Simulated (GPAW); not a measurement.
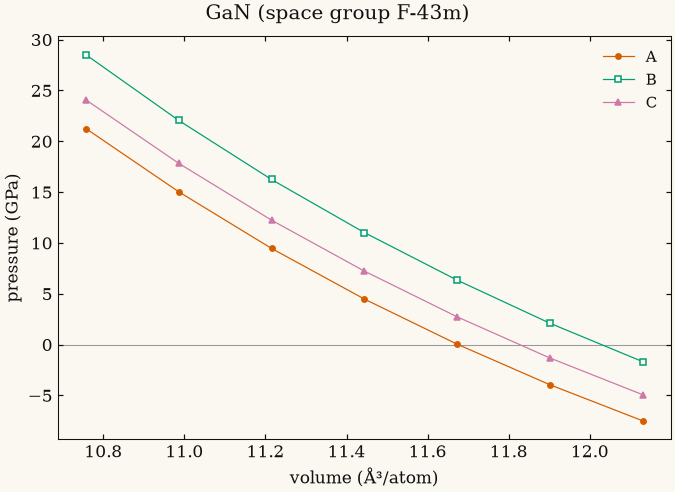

The plot gives the computed pressure against volume, with one curve for each functional, for GaN (space group F-43m). The labels are replaced by letters. In alphabetical order the cases are: MS2; TASK; r2SCAN.

How it was computed, with GPAW 26.7.0: PAW DFT in plane waves, on a grid or in atomic orbitals, no spin polarisation; energies at scaled volumes of the given cell, shape and fractions fixed, counted from the fit's minimum, third-order Birch-Murnaghan fit. All runs: no spin polarisation.

k mesh 10×10×10; occupations Fermi–Dirac; smearing width 0.05 eV; potentials GPAW PAW data sets (gpaw data 1.2.1); wave cutoff 800 eV.

**Which letter stands for which functional?**

A: r2SCAN; B: TASK; C: MS2.

Keep in mind: the fit and the printed pressures may not fully agree, or the minimum may lie near the end of the range.

Run times: 3 timed runs behind this (inputs of 2 atoms) took 4.5 to 5.6 min of wall time each, on one thread of Arm Neoverse V1 or Intel Xeon at 2.8 GHz (Skylake/Cascade Lake). The hosts were shared, so the times are rough.
